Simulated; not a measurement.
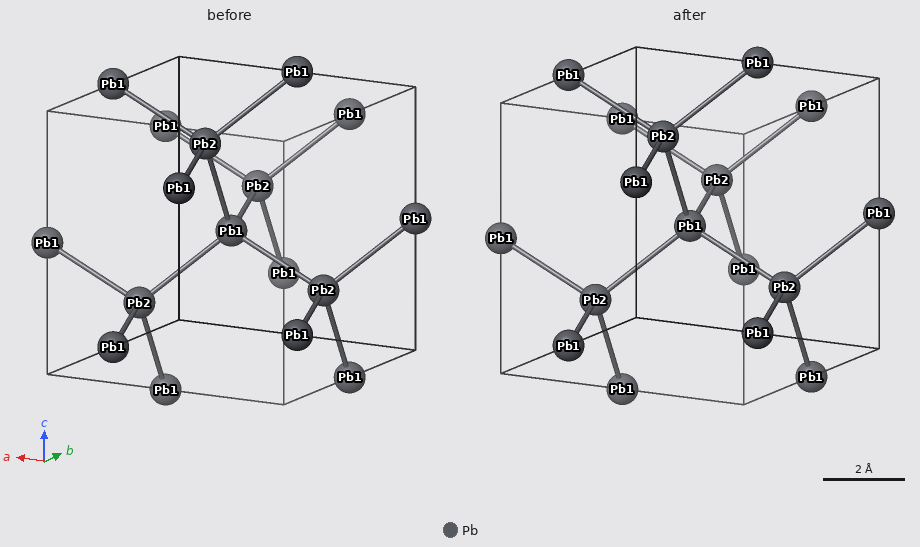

Left: a symmetric starting cell of Pb (made from another compound by putting Pb in place of Sn). Right: the same structure after one change, at the same scale. Style: ball-and-stick. Shown: the conventional cell (4 times the calculation's cell), from a free direction. Lengths and directions refer to the drawn axes.

Level of theory: DFT PBE, scalar-relativistic, plane waves, PAW. (plane-wave cutoff 420 eV; k-point mesh 10 × 10 × 10; occupations gaussian; smearing width 0.1 eV; no spin polarisation)

**What distinguishes the right structure from the left one?**

All lengths are scaled by +2.7 % (volume +8.4 %), the atoms keeping their fractional coordinates. No relaxation follows. The starting cell wasn't computed here and needn't be at equilibrium, so the pressure needn't be due to the change alone.

**And its effect?**

Near-neighbour distances before and after: Pb–Pb 2.896 → 2.975 Å. The space group stays Fd-3m (No. 227). The pressure is 2.5 GPa (not all of it need come from the change, since the unchanged cell can be under pressure at this level too). All forces vanish by symmetry.

The PBE single point behind this (2 atoms in its input) took 10 s (wall time) on one thread (processor not recorded). Command: `dft run input.yaml --threads 1 --pin off --max-ram 1331MiB --backend cpu --events-out ev --progress --plain --runs-dir out`. The program was a development build.
